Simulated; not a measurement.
TiPd. A set of calculations on one system.

Space group Pm-3m.

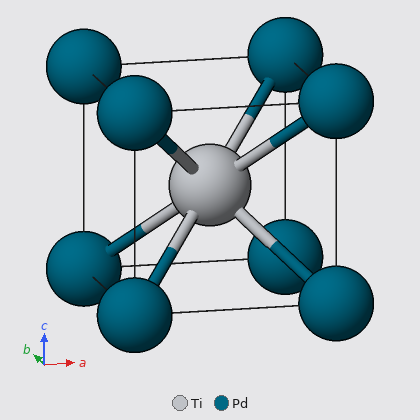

The conventional cell.

Input file:

```
crystal:
  lattice:
    - [3.18, 0.0, 0.0]
    - [0.0, 3.18, 0.0]
    - [0.0, 0.0, 3.18]
  atoms:
    - { symbol: Ti, position: [0.5, 0.5, 0.5] }
    - { symbol: Pd, position: [0.0, 0.0, 0.0] }
basis:
  ecutwfc: 420
  fft_grid_basis: typed
kpoints:
  mp_grid: { grid: [10, 10, 10] }
hamiltonian:
  xc: pbe
  pseudopotentials: { kind: paw }
scf:
  occupations: { method: gaussian, width: 0.05 }
output:
  forces: true
  stress: true
  eigenvalues: true
  bader: true
  write_density: true
  volumetric_format: npy
  elf: true
```

Run with:

```sh
dft run input.yaml --threads 1 --pin off --max-ram 2560MiB --backend cpu --events-out ev --progress --plain --runs-dir out
```

The picture shows the conventional cell (a = 3.18 Å, b = 3.18 Å, c = 3.18 Å, α = 90.00°, β = 90.00°, γ = 90.00°).

Theory: DFT PBE, scalar-relativistic, plane waves, PAW.

Core electrons are frozen (PAW), so the maps are meaningful between the atoms, not at the nuclei.

### 1. Bonding charge

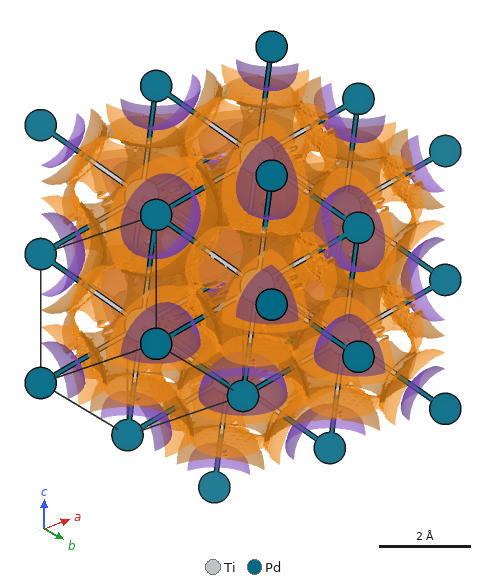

Bonding charge density, ρ(crystal) − Σ ρ(neutral atoms): orange surfaces at +0.04 and purple ones at −0.04 e/Å³, in the conventional cell, repeated, seen at an oblique angle (the regions close to the nuclei are left out). Cores are masked to 1.0 Å (Ti) and 0.9 Å (Pd).

Q: What does the deformation density say about the bonding?

A: Pd–Ti (2.75 Å): Δρ is +0.04 e/Å³ at the midpoint.
Ti–Ti (3.18 Å): Δρ is +0.009 e/Å³ at the midpoint.
Pd–Pd (3.18 Å): Δρ is +0.05 e/Å³ at the midpoint.
Over the whole cell, outside the masked cores, the largest gain, 0.05 e/Å³, lies 1.6 Å from a palladium nucleus and 2.0 Å from a titanium one, and the largest loss lies at the edge of the masked core of Pd.
In all about 0.33 e an atom is rearranged against the free atoms.

### 2. Moving an atom

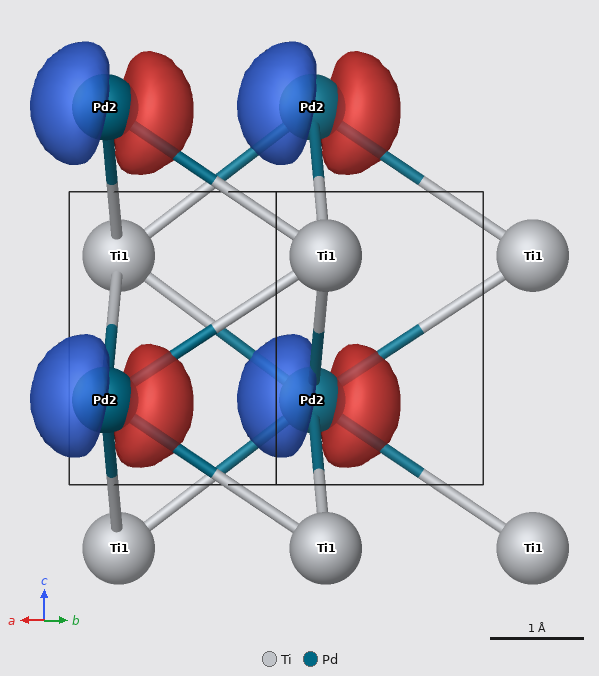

TiPd: one atom of the 2-atom cell (and its periodic copies) was moved a little. Density after less density before, blue at +1 and red at −1 e/Å³, seen along [110]; cell a = 3.18 Å, b = 3.18 Å, c = 3.18 Å, α = 90.00°, β = 90.00°, γ = 90.00°. The lobes lie largely inside the PAW sphere, where the density is a smoothed one.

Q: Find the displaced atom and its direction.

A: Pd2 moved towards the blue lobe, to the left in the picture. In the run the shift was 0.15 Å roughly along [2 −1 0] in the axes of the cell drawn.

Q: How much does the computed force on the atom change?

A: The force on it changes by 0.50 eV/Å along the move, against it: a stiffness of about 3.3 eV/Å² for this sublattice shift.

### 3. Change of volume

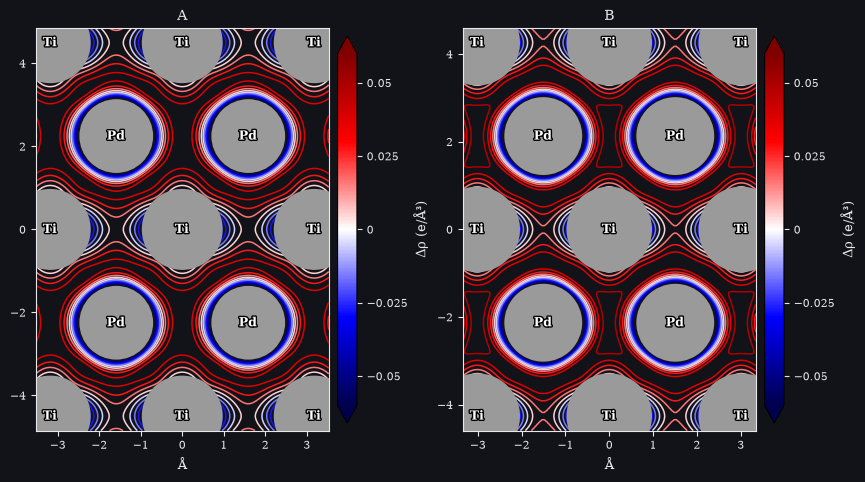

TiPd: deformation density on the (011̄) plane of the conventional cell at two volumes, with the same fractional coordinates and one colour scale. Grey discs cover the cores.

Q: How do the two volumes compare, and how does the bonding charge respond?

A: A is the larger cell: B has 85 % of the volume of A.
From A to B, Pd–Ti goes from 2.75 to 2.61 Å, and Δρ at its midpoint from +0.04 to +0.05 e/Å³.
From A to B, Pd–Pd goes from 3.18 to 3.01 Å, and Δρ at its midpoint from +0.047 to +0.054 e/Å³.
The pressure is −1 GPa in A and 35 GPa in B.
The rearranged charge is 0.33 e an atom in A and 0.33 e in B.

### 4. Putting it together

The two pressures give a mean stiffness −ΔP/Δln V of about 217 GPa over this range, with the atoms held at their fractional positions.

Run times: 12 s (base cell), 42 s (moved atom) and 13 s (scaled cell), on 1 thread of Arm Neoverse V1 (shared host).
